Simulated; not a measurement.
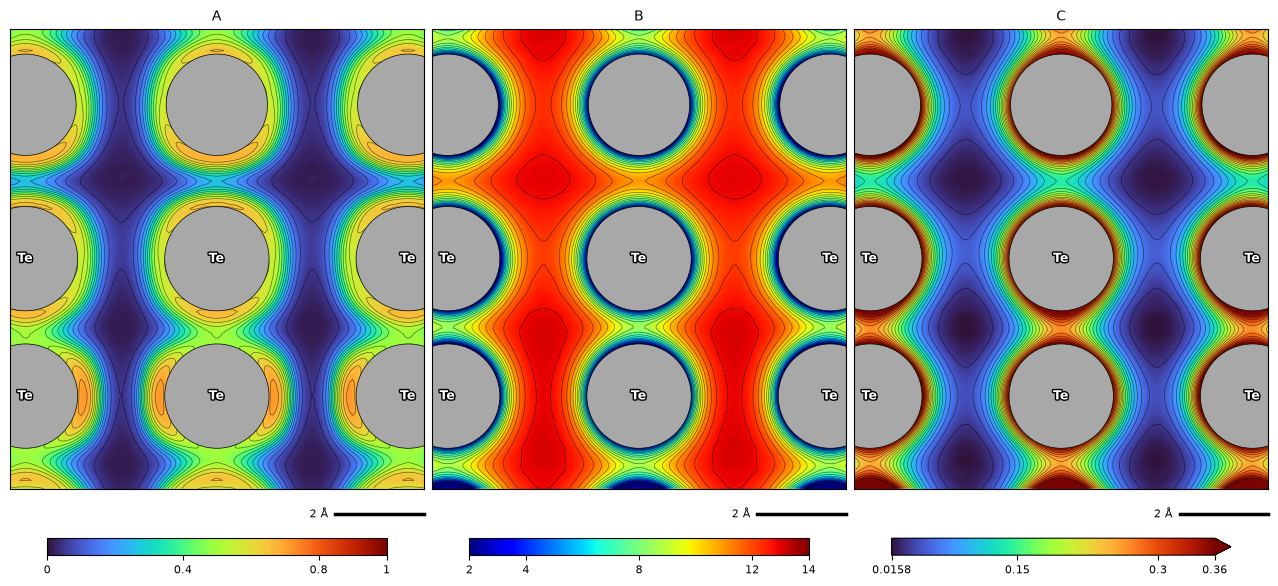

Te: 3 fields on the (101̄) plane of the conventional cell, with unlabelled colour scales. Grey discs cover the atomic cores.

Space group C2/m; a structure from a database of computed crystals, not necessarily the ambient phase.

Computed with an electronic-structure code, Kohn-Sham DFT of a periodic cell, r2SCAN, built-in PAW.

> Match the panels to the quantities (electron localisation function, electrostatic potential energy of an electron and valence pseudo-density).

Panel A: electron localisation function. Panel B: electrostatic potential energy of an electron (low next to the atoms, rising into the space between them). Panel C: valence pseudo-density. From the grid: Te–Te (3.11 Å): ρ at the midpoint is about 0.27 e/Å³; the ELF peaks at about 0.65 between the atoms.

The r2SCAN single point behind this (3 atoms in its input) took 49 s on 2 threads of AMD EPYC 7571, with a peak memory of 0.74 GiB. The host was shared, and the program was a development build.
